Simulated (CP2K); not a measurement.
System: ZrTiN2.

The calculation's input:

```
&GLOBAL
  PROJECT zrtin2_scf
  RUN_TYPE ENERGY_FORCE
  PRINT_LEVEL LOW
&END GLOBAL
&FORCE_EVAL
  METHOD QS
  STRESS_TENSOR ANALYTICAL
  &DFT
    BASIS_SET_FILE_NAME BASIS_MOLOPT_UZH
    POTENTIAL_FILE_NAME POTENTIAL_UZH
    &MGRID
      CUTOFF 450
      REL_CUTOFF 60
      NGRIDS 5
    &END MGRID
    &QS
      METHOD GPW
      EPS_DEFAULT 1.0E-10
    &END QS
    &KPOINTS
      SCHEME MONKHORST-PACK 6 6 5
      GAMMA_CENTERED T
      SYMMETRY T
      SYMMETRY_BACKEND SPGLIB
    &END KPOINTS
    &SCF
      SCF_GUESS ATOMIC
      EPS_SCF 1.0E-6
      MAX_SCF 100
      ADDED_MOS 20
      CHOLESKY OFF
      EPS_EIGVAL 1.0E-7
      &DIAGONALIZATION ON
        ALGORITHM STANDARD
      &END DIAGONALIZATION
      &MIXING ON
        METHOD BROYDEN_MIXING
        ALPHA 0.4
        BETA 1.5
        NBUFFER 8
      &END MIXING
      &SMEAR ON
        METHOD FERMI_DIRAC
        ELECTRONIC_TEMPERATURE [K] 580.226
      &END SMEAR
    &END SCF
    &XC
      &XC_FUNCTIONAL
        &GGA_X_PBE
        &END GGA_X_PBE
        &GGA_C_PBE
        &END GGA_C_PBE
      &END XC_FUNCTIONAL
    &END XC
    &PRINT
      &KPOINTS ON
      &END KPOINTS
      &MULLIKEN ON
      &END MULLIKEN
      &MO ON
        ENERGIES T
        OCCUPATION_NUMBERS T
        &EACH
          QS_SCF 0
        &END EACH
        ADD_LAST NUMERIC
      &END MO
      &E_DENSITY_CUBE ON
        STRIDE 1
      &END E_DENSITY_CUBE
      &V_HARTREE_CUBE ON
        STRIDE 1
      &END V_HARTREE_CUBE
      &ELF_CUBE ON
        STRIDE 1
      &END ELF_CUBE
    &END PRINT
  &END DFT
  &SUBSYS
    &CELL
      A 3.2219178600 0.0000000000 0.0000000000
      B 0.0000000000 3.2219178600 0.0000000000
      C 0.0000000000 0.0000000000 4.4596630000
      PERIODIC XYZ
    &END CELL
    &COORD
      SCALED
      Zr  0.0000000000 0.0000000000 0.0000000000
      Ti  0.5000000000 0.5000000000 0.5000000000
      N   0.5000000000 0.5000000000 0.0000000000
      N   0.0000000000 0.0000000000 0.5000000000
    &END COORD
    &KIND Zr
      BASIS_SET TZVP-MOLOPT-PBE-GTH-q12
      POTENTIAL GTH-PBE-q12
    &END KIND
    &KIND Ti
      BASIS_SET TZVP-MOLOPT-PBE-GTH-q12
      POTENTIAL GTH-PBE-q12
    &END KIND
    &KIND N
      BASIS_SET TZVP-MOLOPT-PBE-GTH-q5
      POTENTIAL GTH-PBE-q5
    &END KIND
    &PRINT
      &ATOMIC_COORDINATES ON
      &END ATOMIC_COORDINATES
      &CELL ON
      &END CELL
    &END PRINT
  &END SUBSYS
  &PRINT
    &FORCES ON
    &END FORCES
    &STRESS_TENSOR ON
    &END STRESS_TENSOR
  &END PRINT
&END FORCE_EVAL
```

Command:

```sh
OMP_NUM_THREADS=1 cp2k.psmp -i zrtin2_scf.inp -o zrtin2_scf.out
```

Below, planes, directions and counts refer to the conventional cell (a = 3.22 Å, b = 3.22 Å, c = 4.46 Å, α = 90.00°, β = 90.00°, γ = 90.00°).

Space group P4/mmm; a structure from a database of computed crystals, not necessarily the ambient phase; changed on purpose from its base cell (strain = 0.02); computed pressure about −10 GPa in this cell.

The calculation used Kohn-Sham DFT of a periodic cell, PBE, GTH-PBE with UZH-TZVP basis (CP2K 2026.2).

Question: Predict the valence pseudo-density and electron localisation function between the atoms.

Answer: Zr–N (2.23 Å): ρ at the midpoint is about 0.59 e/Å³; the ELF is about 0.15 at the midpoint (no shared electron pair shows on this line).
Ti–N (2.23 Å): ρ is about 0.33 e/Å³ halfway; the ELF is about 0.15 at the midpoint (no shared electron pair shows on this line).
Zr–N (2.28 Å): the density is about 0.47 e/Å³ at the midpoint; the ELF peaks at about 0.80 in the valence shell of N, 0.6 Å from its nucleus, and drops to about 0.15 between the two atoms: no localised pair shows between them.
Ti–N (2.28 Å): the density is about 0.36 e/Å³ at the midpoint; the ELF peaks at about 0.80 in the valence shell of N, 0.6 Å from its nucleus, and is about 0.15 at the midpoint (no shared electron pair shows on this line).

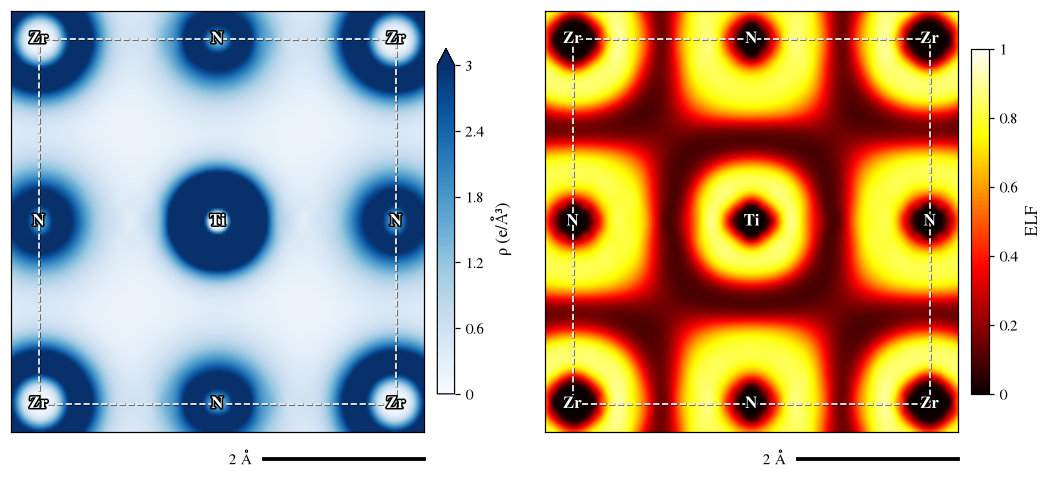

Computed valence pseudo-density and electron localisation function on the (110) plane of the conventional cell, in this order. 

Run time: the PBE single point behind this (4 atoms in its input) took 85 s on one thread of Arm Neoverse V2. The host was shared with other jobs.
